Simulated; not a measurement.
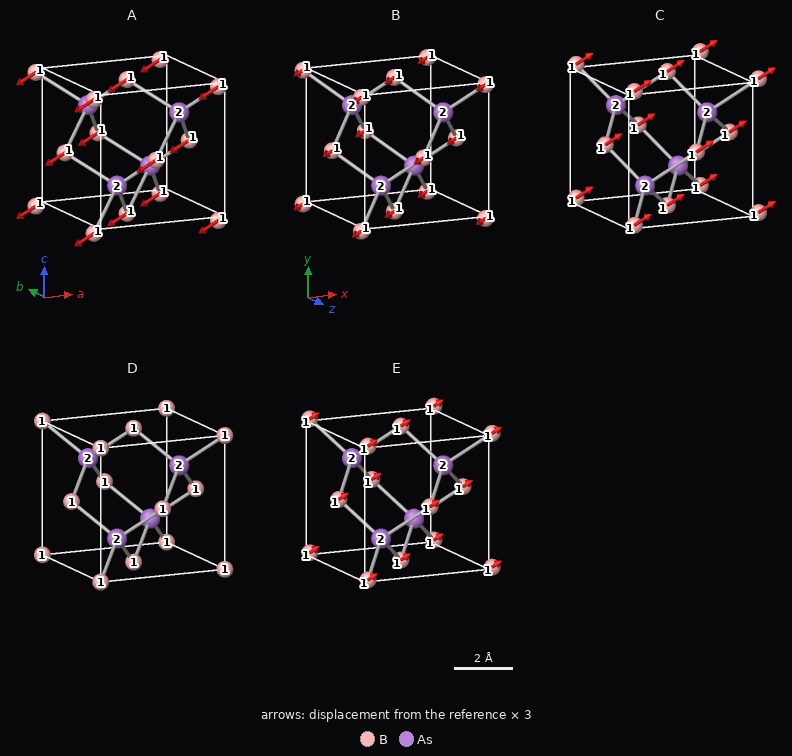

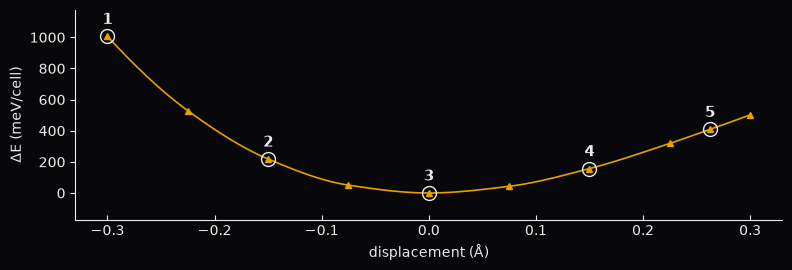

Energy scan for a crystal of BAs (F-43m), in which the whole B sublattice is shifted rigidly, along Cartesian [1 1 1], all else fixed. The frames are shuffled; the numbered points of the plot belong to them. The picture is a ball-and-stick view of the conventional cell (4 times the calculation's cell), seen from a free direction. Red arrows: displacements from the reference. Lengths and directions refer to the drawn axes.

These are results of DFT PBE, scalar-relativistic, plane waves, PAW, not measurements. (plane-wave cutoff 420 eV; k-point mesh 10 × 10 × 10; occupations gaussian; smearing width 0.05 eV; no spin polarisation). Energies (free energies at the smearing named) are counted from the cell as listed in its source, which wasn't relaxed.

Q: Match the frames to the points.

A: Point 1 is frame A (the displacement −0.30 Å, 1006 meV/cell); 2 is frame B (the displacement −0.15 Å, 218 meV/cell); 3 is frame D (the displacement 0.00 Å, 0 meV/cell); 4 is frame E (the displacement 0.15 Å, 157 meV/cell); 5 is frame C (the displacement 0.2625 Å, 409 meV/cell). The lowest computed point lies at the displacement 0.00 Å (0 meV/cell). A fit over the points gives a curvature at zero of about 17 eV/Å² per cell. The well is lopsided: at ±0.3000 Å the energy is 2.0 times higher on the negative side. At the highest point the shortest interatomic distance is 1.77 Å, against 2.07 Å in the reference. The distortion takes the space group from F-43m to R3m. The band gap on the mesh, 1.18 eV in the reference, closes at −0.30 Å, −0.225 Å, 0.15 Å, 0.225 Å, 0.2625 Å, 0.30 Å.

Time and hardware: 10 of the runs behind this (PBE single point; inputs of 2 atoms) took 3.2 to 11 s of wall time each (median 8.7 s), on one thread of AMD EPYC (Zen 3). Launch command: `dft run input.yaml --threads 1 --pin off --max-ram 2560MiB --backend cpu --events-out ev --progress --plain --runs-dir out`. The hosts were shared with other jobs. The program was a development build.
